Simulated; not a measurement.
ZnIn15P16 (cell charge −1, with a compensating background) (cell with a defect)

The calculation's input:

```
crystal:
  lattice:
    - [-5.9597880371, -5.9597880371, 5.9597880371]
    - [5.9597880371, -5.9597880371, -5.9597880371]
    - [5.9597880371, 5.9597880371, 5.9597880371]
  atoms:
    - { symbol: Zn, position: [0.2557430396, 0.0055637099, 0.7551407463] }
    - { symbol: In, position: [0.0016727145, 0.0007481316, -0.0035052967] }
    - { symbol: In, position: [0.4963376133, 0.7519413423, 0.7504211962] }
    - { symbol: In, position: [0.2502499435, 0.7520521154, -0.0035649878] }
    - { symbol: In, position: [0.004266913, 0.7547672482, 0.2558335687] }
    - { symbol: In, position: [0.7502539433, 0.0007624781, 0.2504256574] }
    - { symbol: In, position: [0.4962734013, 0.0007076279, 0.5015731593] }
    - { symbol: In, position: [0.001618725, 0.2468776595, 0.7504306014] }
    - { symbol: In, position: [0.7501920153, 0.5007450371, 0.7503543116] }
    - { symbol: In, position: [0.4993019924, 0.4956059435, -0.0005482339] }
    - { symbol: In, position: [0.2502137357, 0.5007524436, 0.2503601288] }
    - { symbol: In, position: [0.0042347936, 0.5061850613, 0.5043662262] }
    - { symbol: In, position: [0.7557581992, 0.75460463, 0.5042522407] }
    - { symbol: In, position: [0.7451865439, 0.249758378, -0.0005839986] }
    - { symbol: In, position: [0.4991967827, 0.2497097124, 0.2452231594] }
    - { symbol: In, position: [0.2502285243, 0.2467410174, 0.5016162694] }
    - { symbol: P, position: [0.2488307896, 0.7643107464, 0.7489323639] }
    - { symbol: P, position: [0.0008285093, 0.7512939844, 1.0016291556] }
    - { symbol: P, position: [0.499368769, 0.5010371216, 0.7503716267] }
    - { symbol: P, position: [0.2502641146, 0.5011763376, 0.9996433032] }
    - { symbol: P, position: [-0.0011038425, 0.5000932928, 0.249738652] }
    - { symbol: P, position: [0.7495616582, 0.7494074319, 0.2496779746] }
    - { symbol: P, position: [0.5014704349, 0.7513633433, 0.5010564389] }
    - { symbol: P, position: [0.0102140872, -0.0032898116, 0.7452476291] }
    - { symbol: P, position: [0.7505481532, 0.2498952823, 0.7503567382] }
    - { symbol: P, position: [0.4874786489, 0.2383612581, 0.9874542392] }
    - { symbol: P, position: [0.2502320398, 0.2499888222, 0.2508261242] }
    - { symbol: P, position: [0.0008603513, 0.2519539255, 0.501015663] }
    - { symbol: P, position: [0.7495304063, 0.4999801462, 0.4990288498] }
    - { symbol: P, position: [0.7506516506, 0.0007122723, 0.9996029824] }
    - { symbol: P, position: [0.499415266, 0.0007150484, 0.2507864294] }
    - { symbol: P, position: [0.2514400863, 0.0056235551, 0.5189395662] }
  host:
    lattice:
      - [0.0, 2.9798940186, 2.9798940186]
      - [2.9798940186, 0.0, 2.9798940186]
      - [2.9798940186, 2.9798940186, 0.0]
    atoms:
      - { symbol: In, position: [0.0, 0.0, 0.0] }
      - { symbol: P, position: [0.75, 0.75, 0.75] }
total_charge: -1
basis:
  ecutwfc: 420
  xc_grid: 2
kpoints:
  mp_grid: { grid: [2, 2, 2], shift: [0.5, 0.5, 0.5] }
hamiltonian:
  xc: pbe
scf:
  occupations: { method: gaussian, width: 0.02 }
output:
  forces: true
  stress: false
  eigenvalues: true
  charged_corrections:
    defect_position: [0.25, 0.0, 0.75]
    epsilon: [[15.0787, 0.0, 0.0], [0.0, 15.0787, 0.0], [0.0, 0.0, 15.0787]]
  write_density: true
  write_potential: true
  elf: true
  volumetric_format: npy
relax:
  adjacent_minimum: "off"
  f_tol: 0.025
  max_steps: 45
```

Command:

```sh
dft run input.yaml --threads 4 --pin off --max-ram 8192MiB --backend cpu --events-out ev --progress --plain --runs-dir out
```

The fields are those of the relaxed geometry.

Level of theory: DFT PBE, scalar-relativistic, plane waves, PAW.

The density is the valence pseudo-density of a PAW calculation; it isn't the true density close to the nuclei.

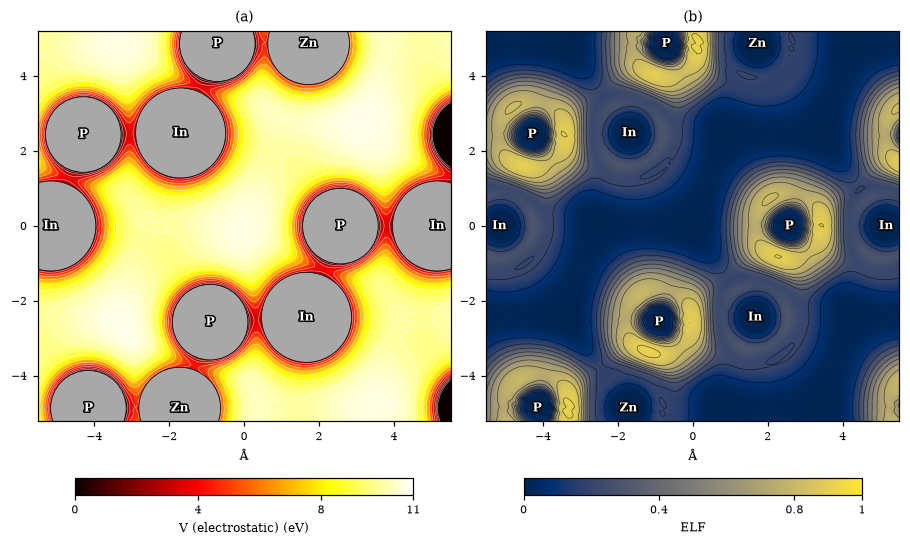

Figure 1. (a) electrostatic potential energy of an electron; (b) electron localisation function on the (11̄0) plane of the calculation cell. Grey discs cover the atomic cores in the potential map.

> What do the fields say about this system?

The section cuts through Zn, In and P sites. Zn–P (2.44 Å): the ELF peaks at about 0.90 in the valence shell of P, 0.9 Å from its nucleus, and is about 0.65 at the midpoint. In–P (2.60 Å): the ELF peaks at about 0.90 in the valence shell of P, 0.8 Å from its nucleus, and is about 0.55 at the midpoint. Outside the cores the potential energy rises away from the atoms and is highest about 2.2 Å from the nearest atoms; its zero is arbitrary.

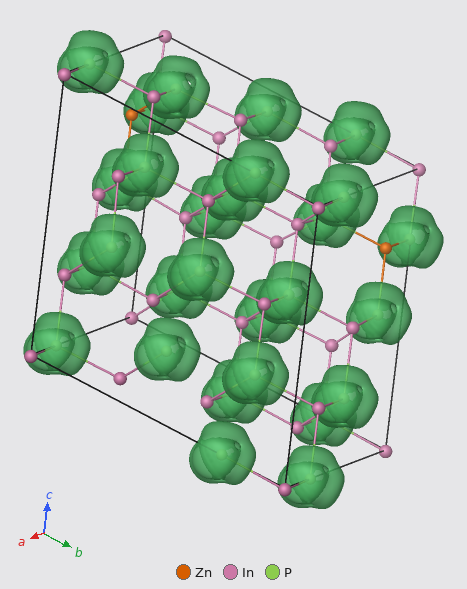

Figure 2. Isosurface of the electron localisation function at 0.75 (green), seen slightly off an axis. Core shells and regions of very low density are left out. Sticks mark near contacts.

> Identify the bonds, lone pairs and shells in this picture.

At this value the surface marks out 16 regions wrapped around P (the valence shell of each), counted in one cell of 32 atoms. Any copies at cell faces, edges or corners count once. Along the contacts the grid gives the following. In–P (2.58 Å): the ELF peaks at about 0.90 in the valence shell of P, 0.9 Å from its nucleus, and is about 0.55 at the midpoint.

> Does the calculation make it a metal, or give it a gap?

It is gapped, with a Kohn–Sham gap of 2.0 eV on the k-point mesh, an upper bound to the gap of this method.

Cost: the PBE relaxation behind this (32 atoms in its input) needed 2.2 min of wall time on 4 threads of Intel Xeon at 2.1 GHz (Emerald Rapids), with a peak memory of 2.9 GiB. The machine was shared with other jobs. The program was a development build.
